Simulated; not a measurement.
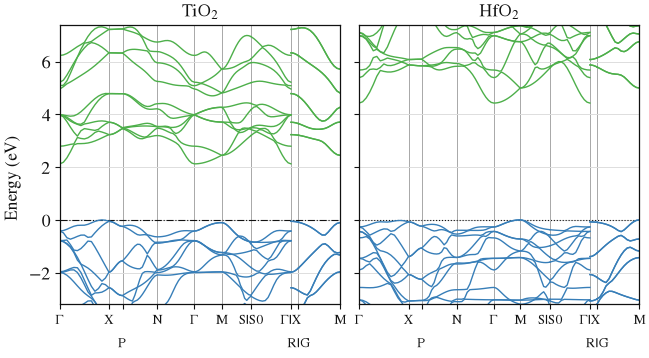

Band structures of two compounds with space group I4_1/amd and 6 atoms in the cell that differ in one element, each in its own cell. Zero is the valence-band top, or the Fermi level for a metal. Computed with an electronic-structure code: DFT PBE, scalar-relativistic, plane waves, PAW, no spin polarisation.

> What does putting Hf in place of Ti do to the gap?

Gaps along the path: TiO$_{2}$ 2.12 eV (indirect), at 11.7 Å³ per atom; HfO$_{2}$ 4.43 eV (indirect), at 14.3 Å³ per atom. Going from Ti to the heavier Hf widens the gap by 2.30 eV.

HfO$_{2}$: the structure is an invented one, so it need not be a known or stable phase. Spin-orbit coupling is left out, which matters for Hf.

Time and hardware: of two timed runs behind this (PBE single point), the shorter took 30 s of wall time and the longer 3.2 min, on 1 to 4 threads of Arm Neoverse V1 or Intel Xeon Platinum 8259CL (Skylake/Cascade Lake). Shared hosts; development build.
